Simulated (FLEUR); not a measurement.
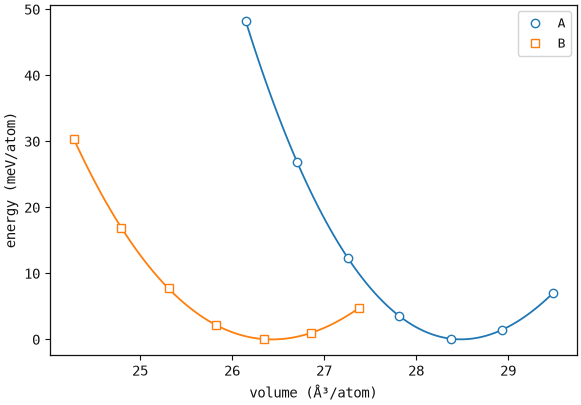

The figure compares two calculations of the energy against volume, each curve from its own zero. The first is for LaSe, space group Fm-3m (No. 225).

The cell holds 2 atoms.

Computed with FLEUR MaX-R8.1 (later development tree): all-electron LAPW DFT, no spin polarisation; energies at scaled volumes of the given cell, shape and fractions fixed, counted from the fit's minimum, third-order Birch-Murnaghan fit. Level: PBE.

```csv
setting,value
k mesh,8×8×8
occupations,Fermi–Dirac
smearing width,0.05 eV
potentials,all electron
program settings,"basis FLAPW, kmax 4.15 1/bohr"
```

In the second, La is replaced by Ca on all its sites, which gives CaSe in the same structure.

### Which of A and B is the second calculation, and what did the change do?

B. The equilibrium volume falls from 28.49 to 26.43 Å³/atom (−7.2 %) and the bulk modulus falls from 68.4 to 47.9 GPa (−30 %).

V0 and the bulk modulus come from third-order Birch–Murnaghan fits.
